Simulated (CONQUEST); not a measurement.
**A series of single points on ZrGeTe**

System: ZrGeTe (P4/nmm, 6 atoms in the cell).
Method: Kohn-Sham DFT of a periodic cell, PBE, PseudoDojo NC PBE, no spin polarisation (CONQUEST 1.3).

The 7 runs differ only in the geometry, by an even scaling of the cell at fixed fractional positions. The structure derives from an entry of the Crystallography Open Database.

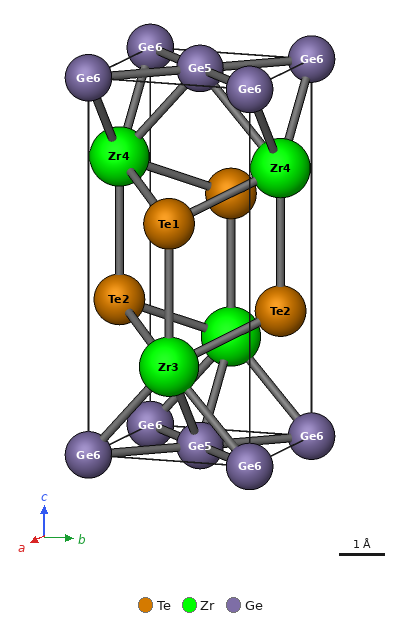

Figure 1. The structure of run 4 (ball-and-stick view of the cell of the calculation, seen slightly off an axis; atoms are numbered from 1 in the order of the input).

**Input of run 4**
```
IO.Title ZrGeTe
IO.Coordinates coords.dat
IO.FractionalAtomicCoords T
IO.Iprint 2
IO.Iprint_init 1
General.NumberOfSpecies 3
General.PseudopotentialType hamann
AtomMove.TypeOfRun static
AtomMove.FullStress T
Grid.PointsAlongX 40
Grid.PointsAlongY 40
Grid.PointsAlongZ 96
DM.SolutionMethod diagon
Diag.MPMesh T
Diag.GammaCentred T
Diag.MPMeshX 7
Diag.MPMeshY 7
Diag.MPMeshZ 3
Diag.kT 0.00183747
minE.SCTolerance 1e-6
SC.MaxIters 100
IO.AtomChargeOutput T
%block ChemicalSpeciesLabel
1 127.600 Te
2 91.220 Zr
3 72.610 Ge
%endblock
```

Command:
```bash
Conquest
```

Lattice vectors (Å) and fractional positions of run 4:
```
   3.866000    0.000000    0.000000
   0.000000    3.866000    0.000000
   0.000000    0.000000    8.599000
Te  0.000000  0.500000  0.628000
Te  0.500000  0.000000  0.372000
Zr  0.000000  0.500000  0.249000
Zr  0.500000  0.000000  0.751000
Ge  0.500000  0.500000  0.000000
Ge  0.000000  0.000000  0.000000
```

Run 5 has the same physical settings and fractional positions; its lattice vectors (Å) are:
```
   3.891603    0.000000    0.000000
   0.000000    3.891603    0.000000
   0.000000    0.000000    8.655949
```

**Results, with one run withheld**

```csv
run,volume per atom (Å³),"free energy per atom, from the lowest run given (meV)",pressure (GPa)
1,20.135,81.12,12.51
2,20.563,51.92,9.47
3,20.992,30.14,7.06
4,21.420,14.02,4.98
5,21.848,?,?
6,22.277,0.00,0.53
7,22.705,0.55,−0.81
```

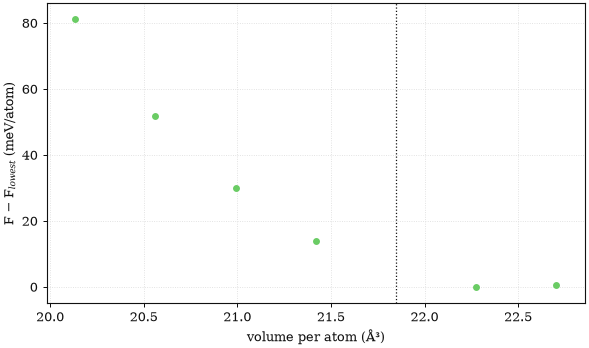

Figure 2. Free energy per atom of the runs given; the dotted line marks run 5.

What should run 5 give?

A cubic polynomial in V^(−2/3) (the Birch–Murnaghan form), fitted to the 6 runs given, misses them by at most 0.24 meV per atom. With x = V^(−2/3) − 0.13007 Å⁻², it reads F = 17.398 + 8109.7 x + 9.1127e+05 x² − 3.0356e+06 x³ (meV per atom). At run 5 it gives 4.35 meV per atom, and the run itself gives 3.98. The slope of the fit gives a pressure −dF/dV of 2.64 GPa there, and the run prints 2.54 GPa. The two needn't agree exactly: the fit is approximate, and the printed stress carries an error of its own. The fit has its minimum at 22.435 Å³ per atom, where V d²F/dV² gives 95.4 GPa. Cell shape and fractional positions are held, so this is the stiffness under even scaling; the relaxed bulk modulus wasn't computed.

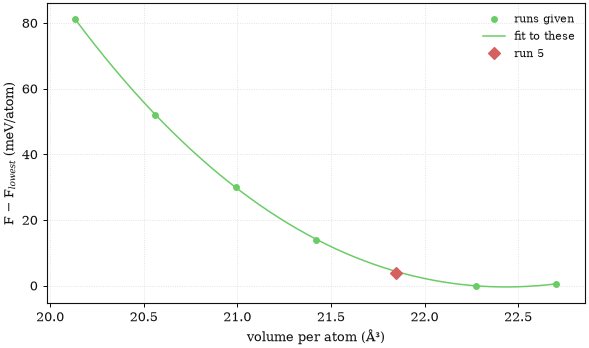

Figure 3. The fit and the withheld run.

**Some lines of the output (run 5)**
```
[...]
          DFT Total Energy                 :      -489.697878115327569 Ha
          Free Energy (E-TS)               :      -489.699448525790729 Ha
          DFT Total Energy                 :      -489.698950141587829 Ha
          Free Energy (E-TS)               :      -489.699465521519357 Ha
          DFT Total Energy                 :      -489.698850091066504 Ha
          Free Energy (E-TS)               :      -489.699442488592354 Ha
          DFT Total Energy                 :      -489.698980955827608 Ha
          Free Energy (E-TS)               :      -489.699441866307211 Ha
          DFT Total Energy                 :      -489.698981901052491 Ha
          Free Energy (E-TS)               :      -489.699441747712967 Ha
          DFT Total Energy                 :      -489.698981987049876 Ha
      | Free Energy as E-TS      =      -489.699441747712967 Ha
      |* DFT total energy        =      -489.698981987049876 Ha
    force: Average pressure:      2.53651091 GPa
```

Notes: With a small basis of atomic orbitals these values can differ much from converged plane-wave results.

Timing: 7 timed runs behind this (PBE equation of state) needed 68 to 70 s of wall time each (median 70 s), on one thread of AMD EPYC 9R45 (Zen 5). The hosts were shared with other jobs, which can slow a run.
